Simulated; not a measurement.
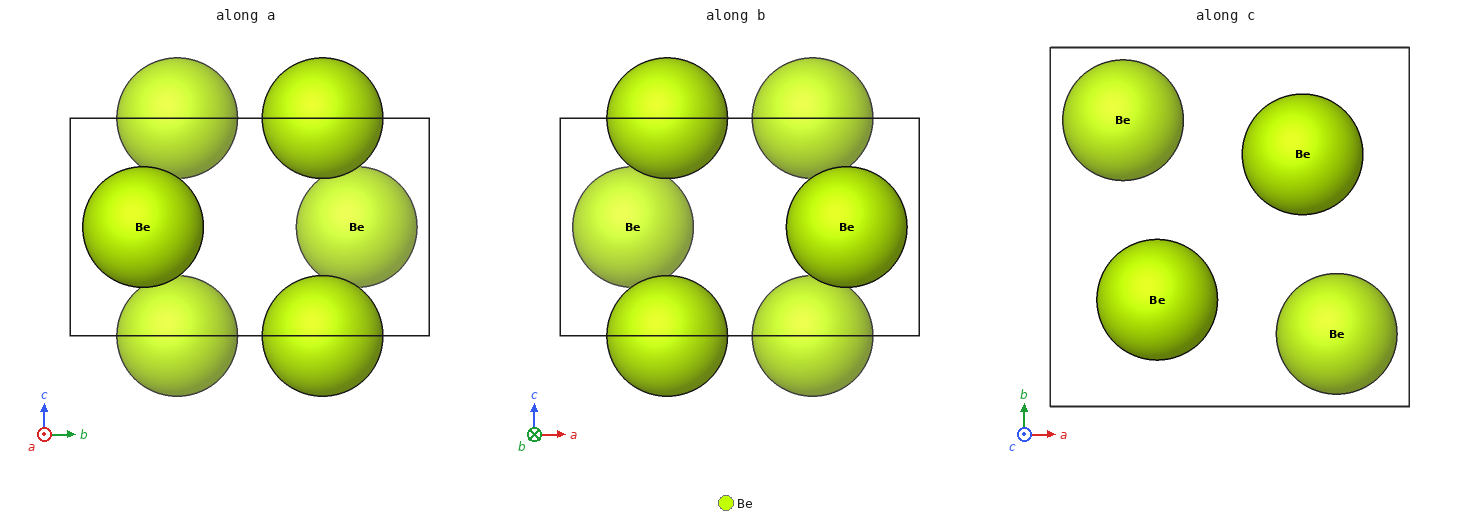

The image is a spheres-only drawing of a crystal, viewed along the a axis, along the b axis and along the c axis. Atoms at the boundary of the conventional unit cell (the box) are drawn once for each face, edge or corner they touch.

Lattice: a = 3.752 Å, b = 3.752 Å, c = 2.275 Å, α = 90.00°, β = 90.00°, γ = 90.00°.

Question: Count the atoms in the cell.

Answer: 4 (beryllium), counting shared atoms by their share.

Question: Give the space group.

Answer: P4_2/mnm (No. 136), with Be on 4f.

The cell started as a structure based on an entry of the Materials Project. Earlier steps of the study may have refined or changed the cell and positions. The program was used for an electronic-structure calculation on it.

The PBE single point behind this (8 atoms in its input) took 1.6 s (wall time) on 2 threads of Arm Neoverse V2, with a peak memory of 0.34 GiB. The host was shared with other jobs. The program was a development build.
